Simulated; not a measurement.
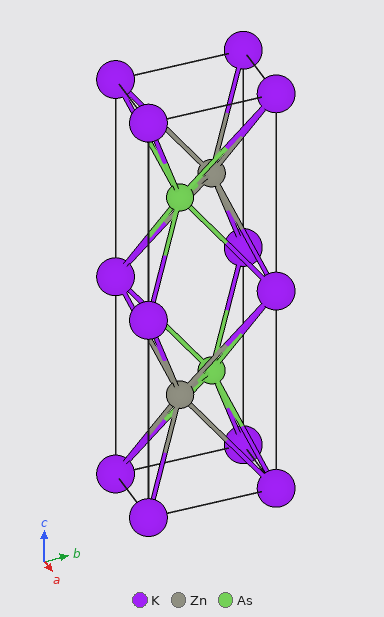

View slightly off an axis, drawn as a ball-and-stick model. The parallelepiped is the conventional unit cell.

### Formula?

KZnAs. The cell holds 2 K, 2 Zn, 2 As, counting shared atoms by their share.

### Which Bravais lattice does it have?

Primitive hexagonal.

### Give the prototype.

ZrBeSi type.

### Is the bonded network molecular, chain-like, layered or three-dimensional?

With all bonds counted the structure is a three-dimensional framework. Leaving out the bonds to K, what remains is ZnAs layers parallel to (001).

The initial geometry was a structure as deposited in the Crystallography Open Database. It was relaxed at fixed volume with DFT PBE, scalar-relativistic, plane waves, PAW.

The PBE fixed-volume relaxation behind this (6 atoms in its input) took 63 s (wall time) on one thread (processor not recorded). The program was a development build.
